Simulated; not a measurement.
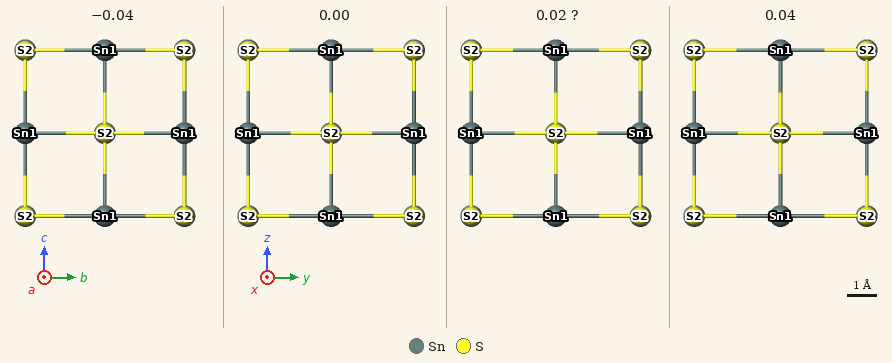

A scan of a crystal of SnS (Fm-3m): the cell is strained along y alone, with the atoms kept at their fractional coordinates. x, y and z are the Cartesian axes of the input. A ball-and-stick model of the conventional cell (4 times the calculation's cell), seen along the a axis. Lengths and directions refer to the drawn axes.

The calculation used DFT PBEsol, scalar-relativistic, plane waves, PAW. Settings: plane-wave cutoff 420 eV; k-point mesh 8 × 8 × 8; occupations gaussian; smearing width 0.05 eV; no spin polarisation. Energies (free energies at the smearing named) are counted from the cell as listed in its source, which wasn't relaxed.

| strain | E − E(ref) (meV/atom) |
| --- | --- |
| −0.040 | 8.4 |
| −0.030 | 2.2 |
| −0.020 | −1.1 |
| −0.010 | −1.7 |
| 0.000 | 0.0 |
| 0.010 | 3.7 |
| 0.020 | ? |
| 0.030 | 16.4 |
| 0.035 | 20.5 |
| 0.040 | 24.8 |

Estimate the missing energy from the other rows, and compare with the calculation.

Answer. A straight line between the two neighbours gives 10.1 meV/atom. A cubic through the four nearest rows (0.000, 0.010, 0.030, 0.035) gives, with Lagrange weights, (−0.1429)(0.0) + (0.6000)(3.7) + (1.0000)(16.4) + (−0.4571)(20.5) = 9.2 meV/atom. The calculation gives 9.3 meV/atom, so the cubic is 0.1 meV/atom too low and the straight line 0.8 meV/atom too high, as the curve bends upwards here.

The whole profile:

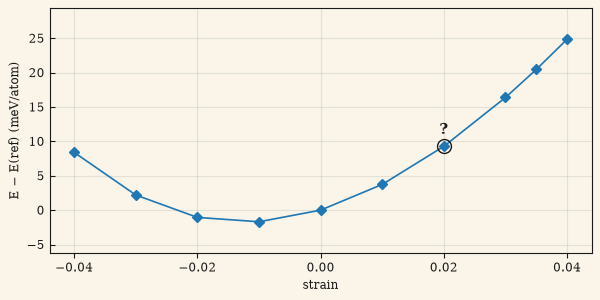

Cost: 10 of the runs behind this (PBEsol single point; inputs of 2 atoms) needed 3.3 to 6.2 s of wall time each (median 5.2 s), on one thread of Intel Xeon at 2.5 GHz (Skylake/Cascade Lake). Launch command: `dft run input.yaml --threads 1 --pin off --max-ram 2560MiB --backend cpu --events-out ev --progress --plain --runs-dir out`. The hosts were shared, and the program was a development build.
